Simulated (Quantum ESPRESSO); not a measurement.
## A series of single points on TiSi

System: TiSi (2 atoms in the cell).
Method: Kohn-Sham DFT of a periodic cell, r2SCAN, SG15 PBE 1.2, no spin polarisation (Quantum ESPRESSO 7.5).

The 7 runs differ only in the geometry, by an even scaling of the cell at fixed fractional positions. The structure derives from a Materials Project entry.

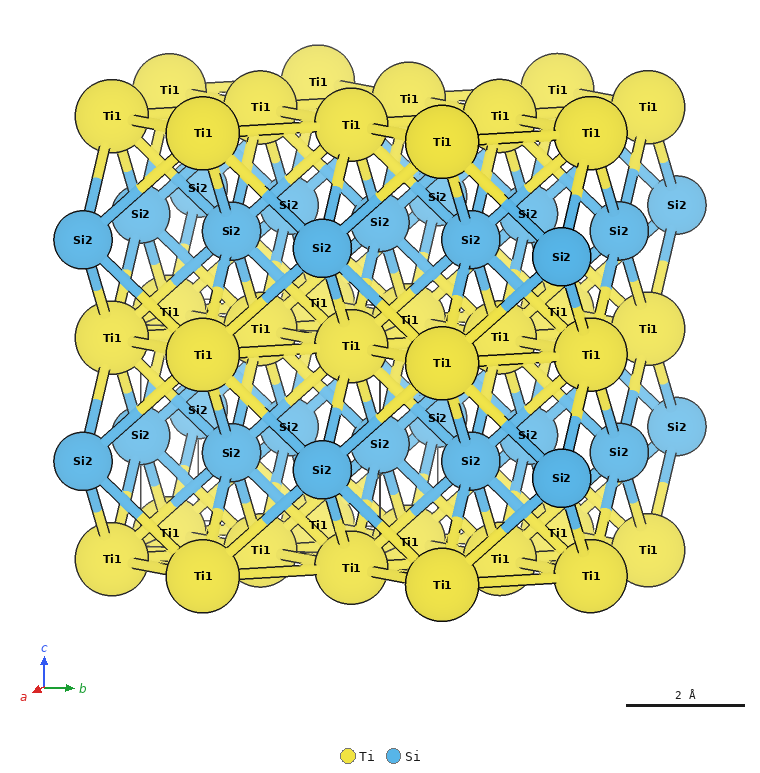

Figure 1. The structure of run 4 (ball-and-stick view of the cell 2 times as large as that of the calculation, set on its symmetry axes, repeated 2 × 2 × 2, seen slightly off an axis; atoms are numbered from 1 in the order of the input). An atom can appear more than once, as a periodic image.

**Input of run 4**
```
&CONTROL
  calculation = 'scf'
  prefix = 'pwscf'
  outdir = './tmp'
  pseudo_dir = './pseudo'
  tprnfor = .true.
  tstress = .true.
  disk_io = 'nowf'
/
&SYSTEM
  ibrav = 0
  nat = 2
  ntyp = 2
  ecutwfc = 70
  nbnd = 14
  input_dft = 'r2scan'
  occupations = 'smearing'
  smearing = 'fd'
  degauss = 0.00367493
  nosym = .true.
  nr1 = 32
  nr2 = 32
  nr3 = 40
/
&ELECTRONS
  conv_thr = 1d-08
  electron_maxstep = 120
  mixing_beta = 0.5
/
ATOMIC_SPECIES
Ti    47.8670 Ti_ONCV_PBE-1.2.upf
Si    28.0850 Si_ONCV_PBE-1.2.upf
CELL_PARAMETERS angstrom
   1.8161780000   -2.1176240000    0.0000000000
   1.8161780000    2.1176240000    0.0000000000
   0.0000000000    0.0000000000    3.8039340000
ATOMIC_POSITIONS crystal
Ti     0.5000000000    0.5000000000    0.0000000000
Si     0.0000000000    0.0000000000    0.5000000000
K_POINTS automatic
8 8 6 0 0 0
```

Command:
```bash
OMP_NUM_THREADS=1 mpirun -n 2 pw.x -nk 2 -in pw.in > pw.out
```

Lattice vectors (Å) and fractional positions of run 4:
```
   1.816178   -2.117624    0.000000
   1.816178    2.117624    0.000000
   0.000000    0.000000    3.803934
Ti  0.500000  0.500000  0.000000
Si  0.000000  0.000000  0.500000
```

Run 3 differs from it as follows:
```diff
-   1.8161780000   -2.1176240000    0.0000000000
-   1.8161780000    2.1176240000    0.0000000000
-   0.0000000000    0.0000000000    3.8039340000
+   1.8039885186   -2.1034113302    0.0000000000
+   1.8039885186    2.1034113302    0.0000000000
+   0.0000000000    0.0000000000    3.7784034724
```

**Results, with one run withheld**

| run | volume per atom (Å³) | free energy per atom, from the lowest run given (meV) | pressure (GPa) |
| --- | --- | --- | --- |
| 1 | 13.752 | 19.41 | 8.58 |
| 2 | 14.045 | 6.98 | 5.06 |
| 3 | 14.337 | ? | ? |
| 4 | 14.630 | 0.00 | −1.06 |
| 5 | 14.922 | 4.37 | −3.70 |
| 6 | 15.215 | 13.33 | −6.09 |
| 7 | 15.508 | 26.44 | −8.24 |

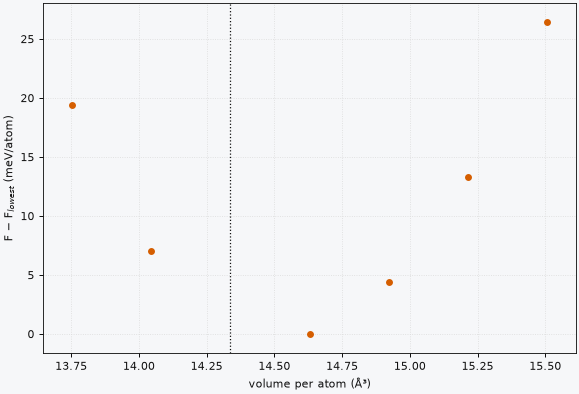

Figure 2. Free energy per atom of the runs given; the dotted line marks run 3.

What should run 3 give?

A cubic polynomial in V^(−2/3) (the Birch–Murnaghan form), fitted to the 6 runs given, misses them by at most 0.01 meV per atom. With x = V^(−2/3) − 0.16697 Å⁻², it reads F = 0.21264 − 1071.8 x + 5.1493e+05 x² − 1.8759e+05 x³ (meV per atom). At run 3 it gives 0.71 meV per atom, and the run itself gives 0.70. The slope of the fit gives a pressure −dF/dV of 1.86 GPa there, and the run prints 1.85 GPa. The fit has its minimum at 14.521 Å³ per atom, where V d²F/dV² gives 142 GPa. Cell shape and fractional positions are held, so this is the stiffness under even scaling; the relaxed bulk modulus wasn't computed.

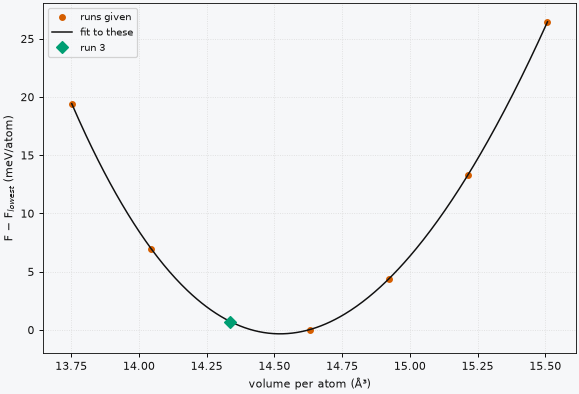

Figure 3. The fit and the withheld run.

**Some lines of the output (run 3)**
```
[...]
     number of k points=   196  Fermi-Dirac smearing, width (Ry)=  0.0037
     total energy              =    -123.29789687 Ry
     total energy              =    -123.33381314 Ry
     total energy              =    -123.32698562 Ry
     total energy              =    -123.35966518 Ry
     total energy              =    -123.36114246 Ry
     total energy              =    -123.36118762 Ry
     total energy              =    -123.36119296 Ry
     total energy              =    -123.36119338 Ry
     the Fermi energy is    13.8668 ev
!    total energy              =    -123.36119339 Ry
     The total energy is F=E-TS. E is the sum of the following terms:
     Computing stress (Cartesian axis) and pressure
          total   stress  (Ry/bohr**3)                   (kbar)     P=       18.47
```

Notes: Further notes kept with the run: potentials made for another functional. Notes on the run: SCF correction compared to forces is large. Points of doubt noted for this run: potentials made for another functional.

Time and hardware: 7 timed runs behind this (r2SCAN single point; inputs of 2 atoms) took 95 s to 1.8 min of wall time each (median 1.7 min), on 2 MPI ranks of Arm Neoverse V1. The hosts were shared with other jobs.
